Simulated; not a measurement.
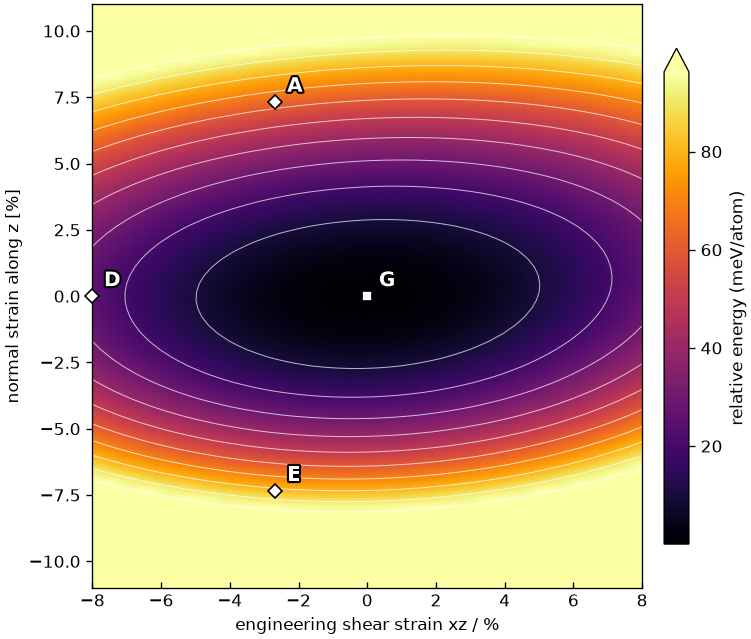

SbO₂ (C2/c, No. 15; 12 atoms in the cell). 
- The energy is mapped over two homogeneous strains.
- First axis: engineering shear strain xz. Second axis: normal strain along z.
- Nothing is relaxed (fractional coordinates fixed).
- The scan uses a 7 × 7 grid.
- Points are written as (first, second).
- Energies: meV/atom, counted from the lowest grid point.
- These are results of DFT LDA, scalar-relativistic, plane waves, PAW, not measurements. Settings: cutoff 520 eV, k-mesh 6×6×6, gaussian smearing 0.05 eV, no spin polarisation.

Drawn: a smooth colour map with a few white contour lines, one colour for all values above the top of the scale, lettered points. Between grid points the surface is interpolated.

### Is E the lowest point of the computed grid?

No. E lies 82 meV/atom above the lowest grid point, which is at (0.0 %, 0.0 %).

### What kind of point is each of A, E, G: minimum, saddle, maximum or slope?

A: on a slope; E: on a slope; G: minimum. (In these two coordinates alone; a stationary point may lie a little off the grid point.)

Time and hardware: the run behind this (12 atoms in its input) took 9.5 min (wall time) on 4 threads of Intel Xeon Platinum 8259CL (Skylake/Cascade Lake). Command: `dft run input.yaml --threads 4 --pin off --max-ram 8192MiB --backend cpu --events-out ev --progress --plain --runs-dir out`. The host was shared with other jobs. The program was a development build.
